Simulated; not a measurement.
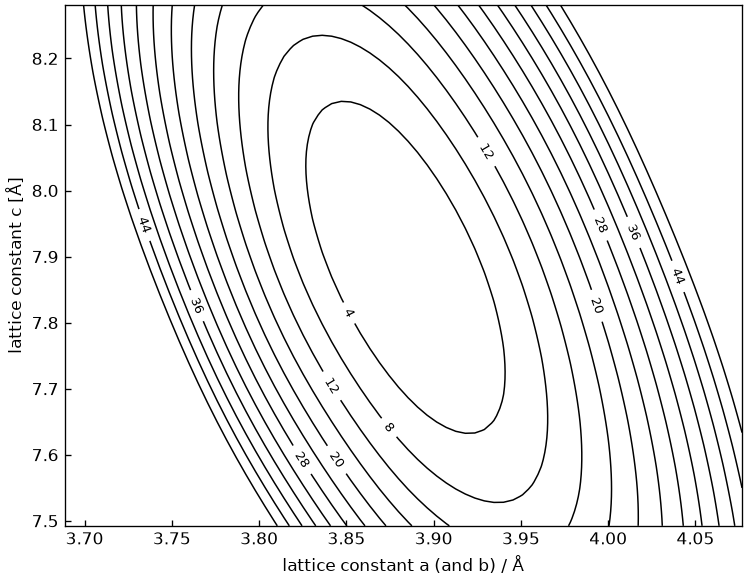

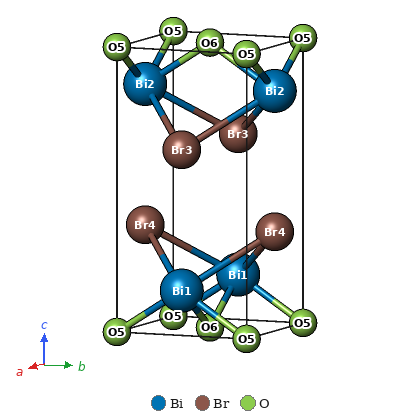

Energy landscape of BiBrO (P4/nmm, No. 129; 6 atoms in the cell). The energy is mapped over the lattice constants a and c of the conventional cell. First axis: lattice constant a (and b). Second axis: lattice constant c. Nothing is relaxed (fractional coordinates fixed). The scan uses a 7 × 7 grid. Energies: meV/atom, counted from the lowest grid point. Computed with DFT LDA, scalar-relativistic, plane waves, PAW. Settings: cutoff 520 eV, k-mesh 8×8×4 in the order of the run's cell vectors, gaussian smearing 0.05 eV, no spin polarisation.

Drawn: contour lines labelled in meV/atom (none above 48). Between grid points the surface is interpolated. The second picture is the structure at the lowest point

### Summarise what can be read from the map.

The lowest grid point is at lattice constant a (and b) = 3.883 Å, lattice constant c = 7.887 Å. No other kind of well shows on this grid. The highest grid point, lattice constant a (and b) = 3.688 Å, lattice constant c = 7.492 Å, lies 164 meV/atom above the lowest. Round the minimum the valley is strongly tilted: raising lattice constant a (and b) shifts the best value of lattice constant c downwards (coupling k₁₂/√(k₁₁k₂₂) about 0.6). The gap on the k-mesh is 2.0 eV at the lowest point and runs from 1.6 to 2.4 eV over the map.

The values on the grid:

```csv
"lattice constant c ↓, lattice constant a (and b) →",3.688,3.753,3.818,3.883,3.947,4.012,4.077
8.281,55,23,11,16,36,70,116
8.150,62,24,6,7,24,54,97
8.018,72,28,6,2,14,41,81
7.887,88,37,9,0,8,31,67
7.755,108,51,16,2,5,24,56
7.624,134,69,28,8,6,20,47
7.492,164,92,44,17,10,19,42
```

Each point was launched as `dft run input.yaml --threads 2 --pin off --max-ram 4096MiB --backend cpu --events-out ev --progress --plain --runs-dir out`. Time for the 49 points that were run: 12 min on 2 threads of Arm Neoverse N1, with other jobs on the host.
